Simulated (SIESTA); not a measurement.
System: AlN (space group P6_3/mmc).

Method: DFT in numerical atomic orbitals with pseudopotentials, no spin polarisation; energies at scaled volumes of the given cell, shape and fractions fixed, counted from the fit's minimum, third-order Birch-Murnaghan fit (SIESTA 5.4.2). All runs: no spin polarisation.

| setting | value |
| --- | --- |
| k mesh | 9×9×7 |
| occupations | Fermi–Dirac |
| smearing width | 0.05 eV |
| potentials | PseudoDojo 0.4 standard, converted to PSML, two zetas on semicore shells |

What does the calculation give for the pressure against volume, with one curve for each functional? The cases: PBEsol; LDA.

The fitted equilibrium volumes, smallest first, are LDA 9.613, PBEsol 9.900 Å³/atom. The fitted bulk moduli, smallest first, are PBEsol 206.6, LDA 214.1 GPa. For PBEsol, the pressure falls from 13.15 GPa at volume 9.35 Å³/atom to −11.54 GPa at 10.54 Å³/atom, and changes sign near 9.90 Å³/atom. For LDA, the pressure falls from 6.28 GPa at volume 9.35 Å³/atom to −16.65 GPa at 10.54 Å³/atom, and changes sign near 9.62 Å³/atom.

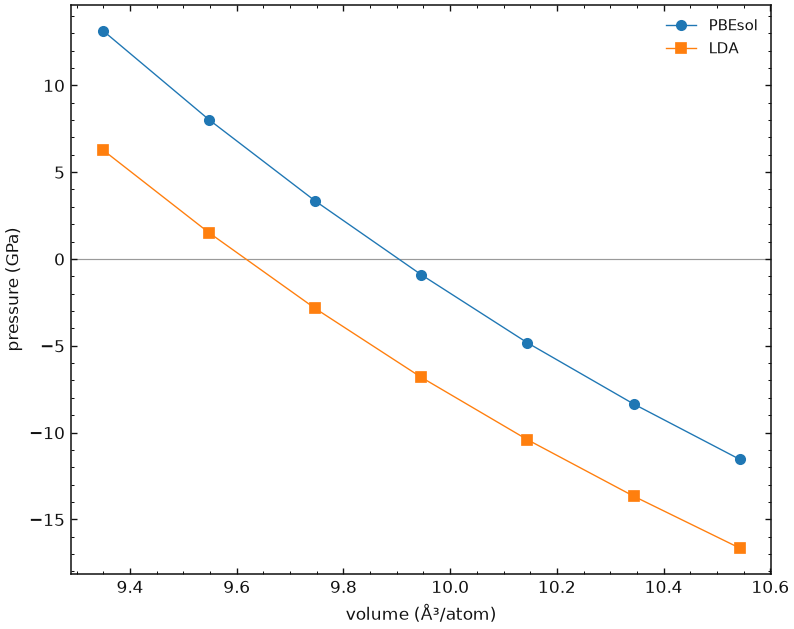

Limits of the calculation: mulliken charges of long orbitals; the atomic fractions, and in a volume scan the shape, are frozen while scaling, which makes layered, chain and framework solids too stiff.

Wall time of the runs with 4 atoms in the input: PBEsol single point (7 runs), 2.5 to 3 min each; LDA single point (7 runs), 2.5 to 3.1 min each; PBEsol equation of state, 19 min; LDA equation of state, 19 min. They ran on one thread of Arm Neoverse V2. This isn't a like-for-like benchmark. The hosts were shared with other jobs, which can slow a run.
